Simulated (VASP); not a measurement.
Geometry relaxation, with input and output: PbTe

System: PbTe (2 atoms in the cell).
Method: Kohn-Sham DFT of a periodic cell, PBE, VASP PAW PBE potentials, minimal, no spin polarisation (VASP 6.6.1).

The structure derives from an entry of the Crystallography Open Database.

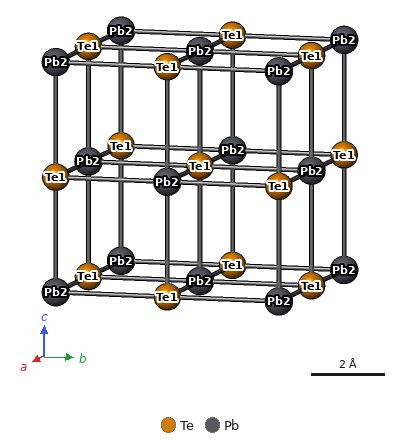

Figure 1. The input geometry (ball-and-stick view of the cell 4 times as large as that of the calculation, set on its symmetry axes, seen slightly off an axis; atoms are numbered from 1 in the order of the input). Near neighbours in the crystal (not all of them lie inside the picture): Te has 6 Pb at 3.21 Å; Pb has 6 Te at 3.21 Å.

Summary:

- outcome: converged
- space group (tolerance 0.01 Å): Fm-3m (225)
- electrons treated: 10
- free energy: −7.4951 eV
- Fermi energy: 4.919 eV
- gap on the k-point mesh: 0.70 eV
- pressure: 2.85 GPa
- final volume: 66.35 Å³
- largest force (length of the vector): under 0.001 eV/Å
- hardware: 1 thread of Intel Xeon (Granite Rapids), 192 GiB of memory available, shared host
- wall time: 3.4 s
- peak memory: 0.15 GiB

Spin–orbit coupling is left out, which matters for Pb.

INCAR:
```
SYSTEM = TePb
PREC = Accurate
ENCUT = 300
EDIFF = 1E-7
ISMEAR = 0
SIGMA = 0.03
LREAL = .FALSE.
LASPH = .TRUE.
NELM = 80
ALGO = Normal
ISIF = 2
LWAVE = .FALSE.
LCHARG = .FALSE.
GGA = PE
IBRION = 2
NSW = 40
EDIFFG = -0.01
```

KPOINTS:
```
Automatic mesh
0
G
  4 4 4
  0 0 0
```

POSCAR:
```
TePb                                    
1.0
    0.0000000000      3.2131730579      3.2131730579
    3.2131730579      0.0000000000      3.2131730579
    3.2131730579      3.2131730579      0.0000000000
  Te              Pb            
     1     1
Direct
     0.5000000000000000    0.5000000000000000    0.5000000000000000
     0.0000000000000000    0.0000000000000000    0.0000000000000000
```

Run as:
```bash
cat potpaw_PBE.64/Te/POTCAR potpaw_PBE.64/Pb/POTCAR > POTCAR
mpirun -np 1 vasp_std > vasp.out
```

OSZICAR:
```
N       E                     dE             d eps       ncg     rms          rms(c)
DAV:   1     0.219833098434E+02    0.21983E+02   -0.28200E+03   144   0.553E+02
DAV:   2    -0.661203848501E+01   -0.28595E+02   -0.28471E+02   231   0.925E+01
DAV:   3    -0.759946765281E+01   -0.98743E+00   -0.98625E+00   177   0.201E+01
DAV:   4    -0.760915885775E+01   -0.96912E-02   -0.96908E-02   175   0.243E+00
DAV:   5    -0.760931302602E+01   -0.15417E-03   -0.15417E-03   181   0.289E-01    0.821E+00
DAV:   6    -0.749909722665E+01    0.11022E+00   -0.31280E-01   149   0.238E+00    0.509E+00
DAV:   7    -0.749621020659E+01    0.28870E-02   -0.15999E-01   157   0.185E+00    0.149E+00
DAV:   8    -0.749496176736E+01    0.12484E-02   -0.22670E-02   146   0.822E-01    0.480E-01
DAV:   9    -0.749508459856E+01   -0.12283E-03   -0.98056E-04   147   0.220E-01    0.170E-01
DAV:  10    -0.749508759959E+01   -0.30010E-05   -0.18579E-04   166   0.771E-02    0.112E-02
DAV:  11    -0.749509328190E+01   -0.56823E-05   -0.35128E-05   164   0.342E-02    0.223E-02
DAV:  12    -0.749509288537E+01    0.39654E-06   -0.59576E-06   148   0.146E-02    0.116E-02
DAV:  13    -0.749509308211E+01   -0.19674E-06   -0.22825E-07   132   0.368E-03    0.150E-03
DAV:  14    -0.749509309935E+01   -0.17238E-07   -0.15023E-08    76   0.925E-04
   1 F= -.74950931E+01 E0= -.74950931E+01  d E =-.749509E+01
```

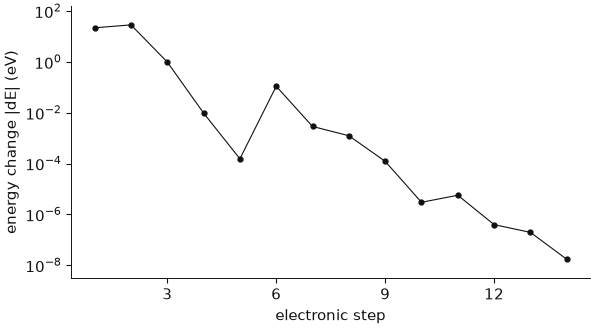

Figure 2. Convergence of the self-consistent field: energy change |dE| against the electronic step. It takes 14 electronic steps. The density is held fixed in the first few steps, and dE rises again when its update begins.

Parts of OUTCAR:
```
SYSTEM = TePb
   PREC = Accurate
   ENCUT = 300
   EDIFF = 1E-7
   ISMEAR = 0
   LREAL = .FALSE.
   LASPH = .TRUE.
   NELM = 80
   ISIF = 2
   GGA = PE
   IBRION = 2
   NSW = 40
   EDIFFG = -0.01

 ion  position               nearest neighbor table
   1  0.500  0.500  0.500-   2 3.21   2 3.21   2 3.21   2 3.21   2 3.21   2 3.21
   2  0.000  0.000  0.000-   1 3.21   1 3.21   1 3.21   1 3.21   1 3.21   1 3.21

  LATTYP: Found a face centered cubic cell.
 ALAT       =     6.4263461158

  Lattice vectors:

 A1 = (   0.0000000000,   3.2131730579,   3.2131730579)
 A2 = (   3.2131730579,   0.0000000000,   3.2131730579)
 A3 = (   3.2131730579,   3.2131730579,   0.0000000000)

Analysis of symmetry for initial positions (statically):
=====================================================================
 Subroutine PRICEL returns:
 Original cell was already a primitive cell.

 Routine SETGRP: Setting up the symmetry group for a
 face centered cubic supercell.

 Subroutine GETGRP returns: Found 48 space group operations
 (whereof 48 operations were pure point group operations)
 out of a pool of 48 trial point group operations.

The static configuration has the point symmetry O_h .

Analysis of symmetry for dynamics (positions and initial velocities):
=====================================================================
 Subroutine PRICEL returns:
 Original cell was already a primitive cell.

 Routine SETGRP: Setting up the symmetry group for a
 face centered cubic supercell.

 Subroutine GETGRP returns: Found 48 space group operations
 (whereof 48 operations were pure point group operations)
 out of a pool of 48 trial point group operations.

The dynamic configuration has the point symmetry O_h .

 Subroutine INISYM returns: Found 48 space group operations
 (whereof 48 operations are pure point group operations),
 and found     1 'primitive' translations

----------------------------------------------------------------------------------------

                                     Primitive cell

  volume of cell :      66.3487

  direct lattice vectors                    reciprocal lattice vectors
     0.000000000  3.213173058  3.213173058    -0.155609421  0.155609421  0.155609421
     3.213173058  0.000000000  3.213173058     0.155609421 -0.155609421  0.155609421
     3.213173058  3.213173058  0.000000000     0.155609421  0.155609421 -0.155609421

  length of vectors
     4.544112917  4.544112917  4.544112917     0.269523424  0.269523424  0.269523424

  position of ions in fractional coordinates (direct lattice)
     0.500000000  0.500000000  0.500000000
     0.000000000  0.000000000  0.000000000

  ion indices of the primitive-cell ions
   primitive index   ion index
                 1           1
                 2           2

----------------------------------------------------------------------------------------

 KPOINTS: Automatic mesh

Automatic generation of k-mesh.
 Grid dimensions read from file:
 generate k-points for:    4    4    4

 Generating k-lattice:

  Cartesian coordinates                     Fractional coordinates (reciprocal lattice)
    -0.038902355  0.038902355  0.038902355     0.250000000  0.000000000  0.000000000
     0.038902355 -0.038902355  0.038902355     0.000000000  0.250000000  0.000000000
     0.038902355  0.038902355 -0.038902355     0.000000000  0.000000000  0.250000000

  Length of vectors
     0.067380856  0.067380856  0.067380856

  Shift w.r.t. Gamma in fractional coordinates (k-lattice)
     0.000000000  0.000000000  0.000000000

 Subroutine IBZKPT returns following result:
 ===========================================

 Found      8 irreducible k-points:

 Following reciprocal coordinates:
            Coordinates               Weight
  0.000000  0.000000  0.000000      1.000000
  0.250000  0.000000  0.000000      8.000000
  0.500000  0.000000  0.000000      4.000000
  0.250000  0.250000  0.000000      6.000000
  0.500000  0.250000  0.000000     24.000000
 -0.250000  0.250000  0.000000     12.000000
  0.500000  0.500000  0.000000      3.000000
 -0.250000  0.500000  0.250000      6.000000
   k-points           NKPTS =      8   k-points in BZ     NKDIM =      8   number of bands    NBANDS=      9
   number of dos      NEDOS =    301   number of ions     NIONS =      2
   total plane-waves  NPLWV =  21952
   dimension x,y,z NGX =    28 NGY =   28 NGZ =   28
   dimension x,y,z NGXF=    56 NGYF=   56 NGZF=   56
   ions per type =               1   1
   NGX,Y,Z   is equivalent  to a cutoff of  10.24, 10.24, 10.24 a.u.
   NGXF,Y,Z  is equivalent  to a cutoff of  20.49, 20.49, 20.49 a.u.
 SYSTEM =  TePb
   PREC   = accura    normal or accurate (medium, high low for compatibility)
   ISTART =      0    job   : 0-new  1-cont  2-samecut
   ICHARG =      2    charge: 1-file 2-atom 10-const
   ISPIN  =      1    spin polarized calculation?
   LNONCOLLINEAR =      F non collinear calculations
   LSORBIT =      F    spin-orbit coupling
   LASPH  =      T    aspherical Exc in radial PAW
   ENCUT  =  300.0 eV  22.05 Ry    4.70 a.u.   6.42  6.42  6.42*2*pi/ulx,y,z
   NELM   =     80;   NELMIN=  2; NELMDL= -5     # of ELM steps
   EDIFF  = 0.1E-06   stopping-criterion for ELM
   LREAL  =      F    real-space projection
   EDIFFG = -.1E-01   stopping-criterion for IOM
   NSW    =     40    number of steps for IOM
   IBRION =      2    ionic relax: 0-MD 1-quasi-New 2-CG
   NFREE  =      1    steps in history (QN), initial steepest desc. (CG)
   ISIF   =      2    stress and relaxation
   ISYM   =      2    0-nonsym 1-usesym 2-fastsym
   POTIM  = 0.5000    time-step for ionic-motion
   TEBEG  =    0.0;   TEEND  =   0.0 temperature during run
   PSTRESS=    0.0 pullay stress
   NELECT =      10.0000    total number of electrons
   NUPDOWN=      -1.0000    fix difference up-down
   EMIN   =  10.00;   EMAX   =-10.00  energy-range for DOS
   EFERMI =   0.00;   METHOD = LEGACY
   ISMEAR =     0;   SIGMA  =   0.03  broadening in eV -4-tet -1-fermi 0-gaus
   EFERMI_NEDOS =   21; number of points for ismear=-14 and -15
   IALGO  =     38    algorithm
   IMIX   =      4    mixing-type and parameters
     AMIX     =   0.40;   BMIX     =  1.00
     AMIX_MAG =   1.60;   BMIX_MAG =  1.00
  volume/ion in A,a.u.               =      33.17       223.87
  Fermi-wavevector in a.u.,A,eV,Ry     =   0.871226  1.646378 10.327289  0.759034
  Thomas-Fermi vector in A             =   1.990303
   LORBIT       =      0    0 simple, 1 ext, 2 COOP (PROOUT), +10 PAW based schemes
   GGA     = PE    functional components
   LHFCALC =     F    Hartree Fock is set to
   AEXX    =    0.0000 exact exchange contribution
   IVDW    =     0    specifies the selected vdW correction
   LEPSILON=     F    determine dielectric tensor
   LRPA    =     F    only Hartree local field effects (RPA)
 conjugate gradient relaxation of ions
 non-spin polarized calculation
 Gauss-broadening in eV      SIGMA  =   0.03
  energy-cutoff  :      300.00
  volume of cell :       66.35
 maximum number of plane-waves:       817
 NGX is ok and might be reduce to    28
   NGX = 13   NGY = 13   NGZ = 13

 number of electron      10.0000001 magnetization

 Free energy of the ion-electron system (eV)
  ---------------------------------------------------
  ext. energy  EPLUGINS =         0.00000000
  ---------------------------------------------------
  free energy    TOTEN  =        -7.49509310 eV

  energy without entropy =       -7.49509310  energy(sigma->0) =       -7.49509310

 E-fermi :   4.9187     XC(G=0):  -9.3040     alpha+bet : -9.9636

 val. band max:        4.7847681626   @ k =   0.5000   0.0000   0.0000
 cond. band min:       5.4823140784   @ k =   0.5000   0.0000   0.0000
 fundamental gap:      0.6975459158
 Fermi energy:         4.9186638746

 k-point     1 :       0.0000    0.0000    0.0000
  band No.  band energies     occupation
      1      -7.3762      2.00000
      2      -0.7636      2.00000
      3       3.3697      2.00000
      4       3.3697      2.00000
      5       3.3697      2.00000
      6       8.8803      0.00000
      7       8.8803      0.00000
      8       8.8803      0.00000
      9      10.5184      0.00000

 k-point     2 :       0.2500    0.0000    0.0000
  band No.  band energies     occupation
      1      -6.8438      2.00000
      2      -2.2549      2.00000
      3       3.5301      2.00000
      4       3.5301      2.00000
      5       4.1069      2.00000
      6       6.8929      0.00000
      7       7.2149      0.00000
      8       7.2149      0.00000
      9      10.6875      0.00000

 k-point     3 :       0.5000    0.0000    0.0000
  band No.  band energies     occupation
      1      -5.8963      2.00000
      2      -3.8966      2.00000
      3       3.8243      2.00000
      4       3.8243      2.00000
      5       4.7848      2.00000
      6       5.4823      0.00000
      7       6.0120      0.00000
      8       6.0120      0.00000
      9      13.1337      0.00000

 k-point     4 :       0.2500    0.2500    0.0000
  band No.  band energies     occupation
      1      -6.6890      2.00000
      2      -2.0811      2.00000
      3       2.5398      2.00000
      4       2.5398      2.00000
      5       3.3084      2.00000
      6       7.4009      0.00000
      7       8.7638      0.00000
      8       9.3112      0.00000
      9       9.3112      0.00000

 k-point     5 :       0.5000    0.2500    0.0000
  band No.  band energies     occupation
      1      -5.8321      2.00000
      2      -3.2861      2.00000
      3       1.4837      2.00000
      4       2.5616      2.00000
      5       2.8335      2.00000
      6       7.9681      0.00000
      7       8.2191      0.00000
      8       9.3567      0.00000
      9       9.9328      0.00000

 k-point     6 :      -0.2500    0.2500    0.0000
  band No.  band energies     occupation
      1      -6.1033      2.00000
      2      -3.1976      2.00000
      3       1.5768      2.00000
      4       3.6264      2.00000
      5       4.1227      2.00000
      6       6.4622      0.00000
      7       6.5431      0.00000
      8       9.4523      0.00000
      9      11.6282      0.00000

 k-point     7 :       0.5000    0.5000    0.0000
  band No.  band energies     occupation
      1      -5.7133      2.00000
      2      -2.5392      2.00000
      3       0.1473      2.00000
      4       1.8822      2.00000
      5       1.8822      2.00000
      6       7.9910      0.00000
      7      10.3221      0.00000
      8      10.3221      0.00000
      9      11.5912      0.00000

 k-point     8 :      -0.2500    0.5000    0.2500
  band No.  band energies     occupation
      1      -5.5335      2.00000
      2      -3.2622      2.00000
      3       0.8709      2.00000
      4       0.8709      2.00000
      5       4.3921      2.00000
      6       6.4371      0.00000
      7       9.9945      0.00000
      8       9.9945      0.00000
      9      11.6579      0.00000

------------------------ aborting loop because EDIFF is reached ----------------------------------------

  FORCE on cell =-STRESS in cart. coord.  units (eV):
  Direction    XX          YY          ZZ          XY          YZ          ZX
  --------------------------------------------------------------------------------------
  -------------------------------------------------------------------------------------
  Total        1.1820477      1.1820477      1.1820477      0.0000000     -0.0000000      0.0000000
  in kB       28.5438951     28.5438951     28.5438951      0.0000000     -0.0000000      0.0000000
  external PRESSURE =      28.5438951 kB  Pullay stress =       0.0000000 kB

 VOLUME and BASIS-vectors are now :
 -----------------------------------------------------------------------------
  energy-cutoff  :      300.00
  volume of cell :       66.35
      direct lattice vectors                 reciprocal lattice vectors
     0.000000000  3.213173058  3.213173058    -0.155609421  0.155609421  0.155609421
     3.213173058  0.000000000  3.213173058     0.155609421 -0.155609421  0.155609421
     3.213173058  3.213173058  0.000000000     0.155609421  0.155609421 -0.155609421

 POSITION                                       TOTAL-FORCE (eV/Angst)
 -----------------------------------------------------------------------------------
      3.21317      3.21317      3.21317         0.000000     -0.000000     -0.000000
      0.00000      0.00000      0.00000        -0.000000      0.000000      0.000000
 -----------------------------------------------------------------------------------
    total drift:                                0.000000      0.000000      0.000000

  FREE ENERGIE OF THE ION-ELECTRON SYSTEM (eV)
  ---------------------------------------------------
  free  energy   TOTEN  =        -7.4950930993 eV

  energy  without entropy=       -7.4950930993  energy(sigma->0) =       -7.49509310

 reached required accuracy - stopping structural energy minimisation
```

CONTCAR:
```
TePb
   1.00000000000000
     0.0000000000000000    3.2131730579000002    3.2131730579000002
     3.2131730579000002    0.0000000000000000    3.2131730579000002
     3.2131730579000002    3.2131730579000002    0.0000000000000000
  Te              Pb
     1     1
Direct
     0.5000000000000000    0.5000000000000000    0.5000000000000000
     0.0000000000000000    0.0000000000000000    0.0000000000000000

  0.00000000E+00  0.00000000E+00  0.00000000E+00
  0.00000000E+00  0.00000000E+00  0.00000000E+00
```
